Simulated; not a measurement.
**Two runs on TiRh**

System: TiRh (2 atoms in the cell).
Method of run 1: DFT PBE, scalar-relativistic, plane waves, PAW, no spin polarisation.

The structure derives from an entry of the Crystallography Open Database. Text and figures count atoms from 1; the logs count them from 0 in places.

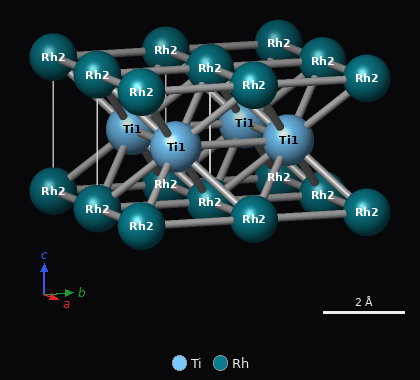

The input geometry (ball-and-stick view of the cell of the calculation, repeated 2 × 2 × 1, seen slightly off an axis; atoms are numbered from 1 in the order of the input). Near neighbours in the crystal (not all of them lie inside the picture): Ti has 8 Rh at 2.70 Å and 4 Ti at 2.99 Å; Rh has 4 Rh at 2.99 Å and 8 Ti at 2.70 Å.

### The input, run 1
```yaml
crystal:
  lattice:
    - [2.988, 0.0, 0.0]
    - [0.0, 2.988, 0.0]
    - [0.0, 0.0, 3.35]
  atoms:
    - { symbol: Ti, position: [0.5, 0.5, 0.5] }
    - { symbol: Rh, position: [0.0, 0.0, 0.0] }
basis:
  ecutwfc: 420
kpoints:
  mp_grid: { grid: [6, 6, 6] }
hamiltonian:
  xc: pbe
scf:
  occupations: { method: gaussian, width: 0.1 }
output:
  forces: true
  stress: true
  eigenvalues: true
```

Hardware: 1 thread of an Arm (aarch64) CPU, shared host.

### Output, shortened to warnings, some set-up lines, iterations and results (run 1)
```
Basis set: ecut = 420 eV, 575 PW (Γ), exchange–correlation on 40×40×48 points (8 copies of the dense FFT grid, shifted against one another)
Symmetry: 16 space group operations
k-points: 40 of 216
Initial density: superposition of atomic densities (neutral atoms: chi_scale 0, normalization atom), corrected by the library's trained network
[...]
SCF iter   1: F=—  HF=-8904.007424 eV  |F-HF|=—  |Δ(HF+E_count)|=         —  Δρ=6.23e-3  dr2=6.07e-3  ethr=1.77e-3  ⟨swp⟩=4.3  Hψ=2939  notcnv=0
SCF iter   2: F=—  HF=-8904.007421 eV  |F-HF|=—  |Δ(HF+E_count)|=   3.45e-6  Δρ=3.14e-3  dr2=2.83e-3  ethr=2.09e-5  ⟨swp⟩=1.6  Hψ=1111  notcnv=0
SCF iter   3: F=—  HF=-8904.007119 eV  |F-HF|=—  |Δ(HF+E_count)|=   3.02e-4  Δρ=4.27e-4  dr2=6.89e-5  ethr=9.74e-6  ⟨swp⟩=1.4  Hψ=771  notcnv=0
SCF iter   4: F=—  HF=-8904.007131 eV  |F-HF|=—  |Δ(HF+E_count)|=   1.22e-5  Δρ=1.77e-4  dr2=8.37e-6  ethr=2.38e-7  ⟨swp⟩=2.2  Hψ=1052  notcnv=0
SCF iter   5: F=—  HF=-8904.007130 eV  |F-HF|=—  |Δ(HF+E_count)|=   1.18e-6  Δρ=3.21e-5  dr2=1.22e-7  ethr=2.88e-8  ⟨swp⟩=2.0  Hψ=996  notcnv=0
SCF iter   6: F=-8904.007130 eV  HF=-8904.007130 eV  |F-HF|=3.46e-11  |Δ(HF+E_count)|=   7.61e-9  Δρ=5.12e-6  dr2=2.15e-9  ethr=3.45e-10  ⟨swp⟩=4.5  Hψ=2513  notcnv=0
SCF 1 converged in 6 iterations: F = -8904.007130 eV  dr2 = 2.15e-9
SCF converged after 6 iterations
Free energy (F): -8904.007130 eV
Harris-Foulkes:  -8904.007130 eV  (|F-HF|=3.46e-11)
Internal energy: -8903.989770 eV  (E = F + TS)
E sigma→0 (E₀):  -8903.998450 eV
Entropy (-TS):   -0.017360 eV (-8.680 meV/atom)
Fermi energy:    18.508767 eV
--- Per-component energies (eV) ---
  E_band       = -259.861443
  E_kinetic    = 846.502235
  E_local      = -2475.654602  (includes V_loc(G=0)·N_el)
  E_nonlocal   = 361.350285
  E_hartree    = 925.549878
  E_xc         = -320.381445
  E_vxc        = -401.856432  (∫ρ·V_xc dr)
  E_paw        = -4634.018397  (= ΣΔE_a)
  E_vpaw       = -441.304666  (= ΣTr[D̂ρ^β])
  E_aug_tail   = 0.000995  (compensation charges beyond the density's cutoff)
  E_ewald      = -3607.338717
  E_smearing   = -0.017360  (= −TS)
  E_closure    = -0.000000  (closes the sum)
  Σ components = -8904.007130   (vs F -8904.007130, Δ=0.00e0)
--- Forces (eV/Å), atoms counted from 1 ---
  atom   1  Ti     0.00000000     0.00000000     0.00000000
  atom   2  Rh    -0.00000000     0.00000000     0.00000000
  max |Σ_I F_I| component: 4.73e-29 eV/Å
--- Stress (GPa, compression-positive) ---
        0.553443       0.000000       0.000000
        0.000000       0.553443       0.000000
        0.000000       0.000000       0.920840
  P = ⅓ Tr σ = 0.6759 GPa (6.759 kbar)
```

The input of run 2 differs as follows (lines with − go, lines with + come):
```diff
-    - [2.988, 0.0, 0.0]
-    - [0.0, 2.988, 0.0]
-    - [0.0, 0.0, 3.35]
+    - [2.9660091396, 0.0, 0.0]
+    - [0.0, 2.9660091396, 0.0]
+    - [0.0, 0.0, 3.4065966386]
-  mp_grid: { grid: [6, 6, 6] }
+  mp_grid: { grid: [14, 14, 12] }
```

What does this change do to the results?

With the same functional and potentials, run 2 lies 16.7 meV per atom lower (other lines of the input change too). The pressure goes from 0.68 to −0.01 GPa. The volume per atom goes from 14.95 to 14.98 Å³. The number of SCF iterations is the same. The irreducible k-points go from 40 to 252.

### Output, shortened to warnings, some set-up lines, iterations and results (run 2)
```
Basis set: ecut = 420 eV, 575 PW (Γ), exchange–correlation on 40×40×48 points (8 copies of the dense FFT grid, shifted against one another)
Symmetry: 16 space group operations
k-points: 252 of 2352
Initial density: superposition of atomic densities (neutral atoms: chi_scale 0, normalization atom), corrected by the library's trained network
[...]
SCF iter   1: F=—  HF=-8904.040182 eV  |F-HF|=—  |Δ(HF+E_count)|=         —  Δρ=4.18e-3  dr2=1.29e-3  ethr=1.77e-3  ⟨swp⟩=4.2  Hψ=18558  notcnv=0
SCF iter   2: F=—  HF=-8904.040568 eV  |F-HF|=—  |Δ(HF+E_count)|=   3.86e-4  Δρ=1.79e-3  dr2=2.83e-4  ethr=4.45e-6  ⟨swp⟩=2.1  Hψ=8589  notcnv=0
SCF iter   3: F=—  HF=-8904.040544 eV  |F-HF|=—  |Δ(HF+E_count)|=   2.32e-5  Δρ=2.71e-4  dr2=1.54e-5  ethr=9.77e-7  ⟨swp⟩=2.6  Hψ=8540  notcnv=0
SCF iter   4: F=—  HF=-8904.040559 eV  |F-HF|=—  |Δ(HF+E_count)|=   1.50e-5  Δρ=9.57e-5  dr2=2.55e-6  ethr=5.30e-8  ⟨swp⟩=2.3  Hψ=6033  notcnv=0
SCF iter   5: F=-8904.040559 eV  HF=-8904.040559 eV  |F-HF|=5.34e-9  |Δ(HF+E_count)|=   6.10e-7  Δρ=1.20e-5  dr2=1.79e-8  ethr=8.78e-9  ⟨swp⟩=2.5  Hψ=7543  notcnv=0
SCF iter   6: F=-8904.040559 eV  HF=-8904.040559 eV  |F-HF|=1.93e-10  |Δ(HF+E_count)|=   1.85e-9  Δρ=2.10e-6  dr2=6.56e-10  ethr=6.19e-11  ⟨swp⟩=1.9  Hψ=15521  notcnv=0
SCF 1 converged in 6 iterations: F = -8904.040559 eV  dr2 = 6.56e-10
SCF converged after 6 iterations
Free energy (F): -8904.040559 eV
Harris-Foulkes:  -8904.040559 eV  (|F-HF|=1.93e-10)
Internal energy: -8904.025098 eV  (E = F + TS)
E sigma→0 (E₀):  -8904.032828 eV
Entropy (-TS):   -0.015461 eV (-7.730 meV/atom)
Fermi energy:    18.395422 eV
--- Per-component energies (eV) ---
  E_band       = -261.050594
  E_kinetic    = 846.313292
  E_local      = -2479.993207  (includes V_loc(G=0)·N_el)
  E_nonlocal   = 361.330328
  E_hartree    = 927.190305
  E_xc         = -320.348479
  E_vxc        = -401.811843  (∫ρ·V_xc dr)
  E_paw        = -4633.989141  (= ΣΔE_a)
  E_vpaw       = -441.271189  (= ΣTr[D̂ρ^β])
  E_aug_tail   = 0.000981  (compensation charges beyond the density's cutoff)
  E_ewald      = -3604.529177
  E_smearing   = -0.015461  (= −TS)
  E_closure    = 0.000000  (closes the sum)
  Σ components = -8904.040559   (vs F -8904.040559, Δ=0.00e0)
--- Forces (eV/Å), atoms counted from 1 ---
  atom   1  Ti     0.00000000     0.00000000     0.00000000
  atom   2  Rh     0.00000000     0.00000000     0.00000000
  max |Σ_I F_I| component: 0.00e0 eV/Å
--- Stress (GPa, compression-positive) ---
       -0.021091       0.000000       0.000000
        0.000000      -0.021091       0.000000
        0.000000       0.000000       0.015487
  P = ⅓ Tr σ = -0.0089 GPa (-0.089 kbar)
```

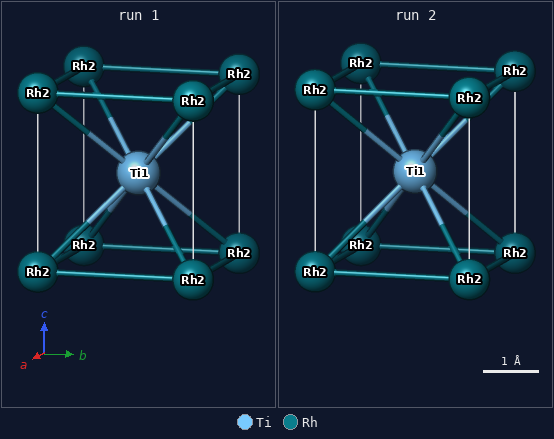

The two input geometries at one scale (ball-and-stick view of the cell of the calculation, seen slightly off an axis). No atom moves by more than 0.005 Å relative to the cell. The volume changes by +0.2 %, with a = b 2.988 → 2.966 Å (−0.7 %), c 3.350 → 3.407 Å (+1.7 %). Among the contacts that change: Ti1–Ti1 2.988 → 2.966 Å, Rh2–Rh2 2.988 → 2.966 Å, Ti1–Rh2 2.696 → 2.702 Å.

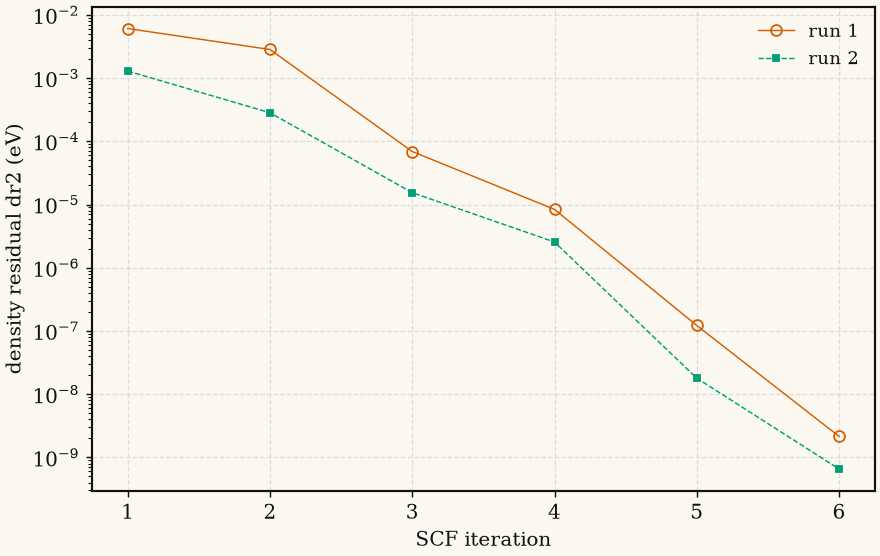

Convergence of the two runs: density residual dr2 against the SCF iteration. Run 1 takes 6 iterations in all, and run 2 takes 6.

### The two runs side by side

| quantity | run 1 | run 2 |
| --- | --- | --- |
| outcome | converged | converged |
| free energy per atom (eV) | −4452.0036 | −4452.0203 |
| energy per atom, smearing taken to zero (eV) | −4451.9992 | −4452.0164 |
| gap on the mesh (eV) | 0.00 | 0.00 |
| pressure (GPa) | 0.68 | −0.01 |
| volume per atom (Å³) | 14.95 | 14.98 |
| largest force (eV/Å) | 0.000 | 0.000 |
| SCF iterations | 6 | 6 |
| irreducible k-points | 40 | 252 |
| plane waves at Γ | 575 | 575 |
| wall time (shared host) | 2.2 s | 12 s |
